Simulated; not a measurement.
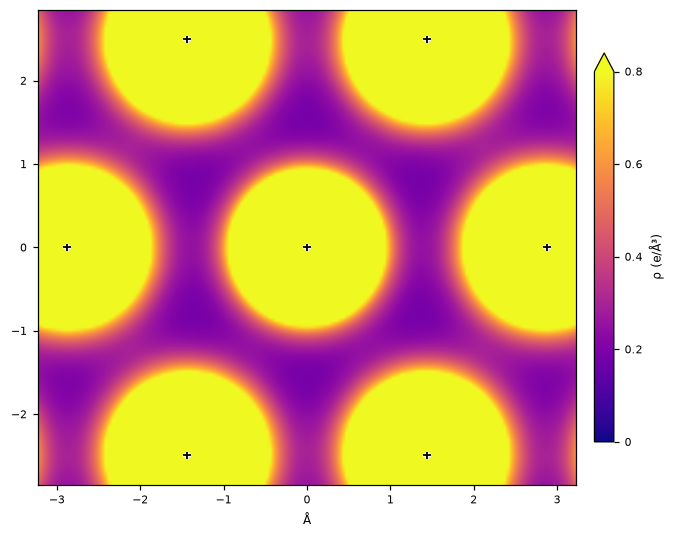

The valence charge density (pseudo) on a plane through atoms (crosses mark nuclei in the plane).

Method: DFT PBEsol, scalar-relativistic, plane waves, PAW.

Candidates:
A. AgAu$_{3}$, a = 4.07 Å, b = 4.07 Å, c = 4.07 Å, α = 90.00°, β = 90.00°, γ = 90.00°. Space group Pm-3m.
B. CuPt$_{3}$, a = 3.84 Å, b = 3.84 Å, c = 3.84 Å, α = 90.00°, β = 90.00°, γ = 90.00°. Space group Pm-3m; computed without spin polarisation.
C. WC, a = 4.35 Å, b = 4.35 Å, c = 8.72 Å, α = 90.00°, β = 94.76°, γ = 90.00°. Space group C2/m; a cell that goes back to a database of computed crystals (as listed there, or changed since), not necessarily the ambient phase; not relaxed (largest force 1.8 eV/Å).

Question: Which system is this?

Answer: Candidate A: AgAu$_{3}$ on the (111) plane of the conventional cell, which holds Ag and Au. Ag–Au (2.88 Å): ρ at the midpoint is about 0.25 e/Å³. Au–Au (2.88 Å): ρ at the midpoint is about 0.29 e/Å³.

Wall-clock times: PBEsol cell relaxation (2 runs, 4 atoms), 34 to 58 s each on one thread; PBEsol single point (8 atoms), 87 s on 2 threads. They ran on Arm Neoverse V2. Each time covers all that its run computed. The hosts were shared, and the program was a development build.
